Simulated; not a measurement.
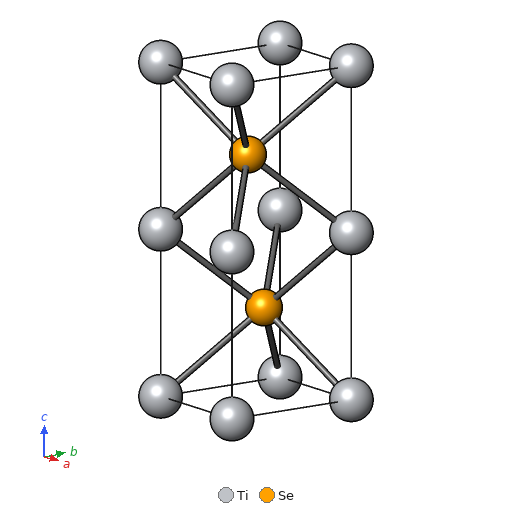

System: TiSe, space group P6_3/mmc (No. 194). The picture shows the conventional cell.

Starting cell:
```yaml
crystal:
  lattice:
    - [3.55900, 0.00000, 0.00000]
    - [-1.77950, 3.08220, 0.00000]
    - [0.00000, 0.00000, 6.22000]
  atoms:
    - { symbol: Ti, position: [0.00000, 0.00000, 0.00000] }
    - { symbol: Ti, position: [0.00000, 0.00000, 0.50000] }
    - { symbol: Se, position: [0.33333, 0.66667, 0.25000] }
    - { symbol: Se, position: [0.66667, 0.33333, 0.75000] }
```

Input of one of the runs behind the figure:
```
crystal:
  lattice:
    - [3.5825683002, 0.0, 0.0]
    - [-1.7912841501, 3.1025951587, 0.0]
    - [0.0, 0.0, 6.2611932535]
  atoms:
    - { symbol: Ti, position: [0.0, 0.0, 0.0] }
    - { symbol: Ti, position: [0.0, 0.0, 0.5] }
    - { symbol: Se, position: [0.3333333333, 0.6666666667, 0.25] }
    - { symbol: Se, position: [0.6666666667, 0.3333333333, 0.75] }
kpoints:
  mp_grid: { grid: [11, 11, 6] }
  band_path:
    path:
      - [0.0, 0.0, 0.0]
      - [0.5, 0.0, 0.0]
      - [0.3333333333, 0.3333333333, 0.0]
      - [0.0, 0.0, 0.0]
      - [0.0, 0.0, 0.5]
      - [0.5, 0.0, 0.5]
      - [0.3333333333, 0.3333333333, 0.5]
      - [0.0, 0.0, 0.5]
      - [0.5, 0.0, 0.5]
    npoints: 5
scf:
  occupations: { method: fermi_dirac, width: 0.05 }
hamiltonian:
  xc: pbesol
  pseudopotentials: { kind: all_electron, lapw: { basis_error: 0.0005 } }
output:
  forces: true
  stress: true
  eigenvalues: true
```

Run as:
```bash
dft run input.yaml --threads 1 --pin off --max-ram 4096MiB --backend cpu --events-out ev --progress --plain --runs-dir out
```

Computed with an electronic-structure code: periodic Kohn-Sham DFT of a crystal at fixed atoms, scaled to the stated factor times the given cell, energy less spherical unpolarised free atoms. Level: PBEsol.

method all-electron LAPW; relativity scalar; k mesh 11×11×6; occupations Fermi–Dirac; smearing width 0.05 eV; basis error target 0.5 (meV/atom); nucleus Gaussian.

V(given) is 17.06 Å³/atom.

What does the calculation give for the energy less free atoms against V/V(given)? The V/V(given) takes the values 0.96, 0.99, 1.02, 1.06.

The energy less free atoms is −6.6673 eV/atom at V/V(given) 0.96 and −6.6504 eV/atom at 1.06; the lowest computed point is at V/V(given) 0.99 (−6.6755 eV/atom), and no other minimum shows.

```tsv
V/V(given)	energy less free atoms (eV/atom)
0.96	-6.6673
0.99	-6.6755
1.02	-6.6716
1.06	-6.6504
```

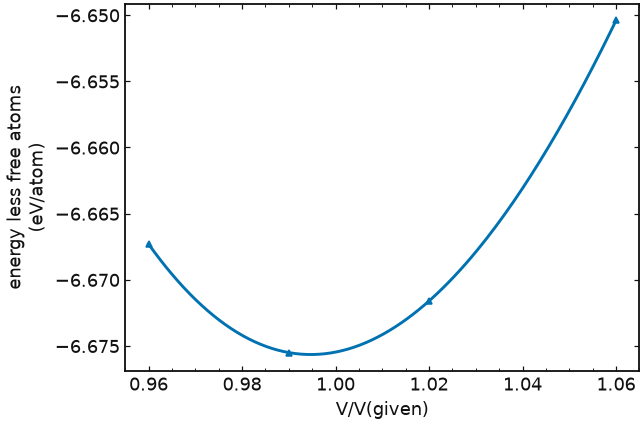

Note: the atomic fractions, and in a volume scan the shape, are frozen while scaling, which makes layered, chain and framework solids too stiff.

Run times: 4 timed runs behind this (inputs of 4 atoms) needed 81 to 95 s of wall time each, on one thread of Arm Neoverse V1. The hosts were shared, so the times are rough. The program was a development build.
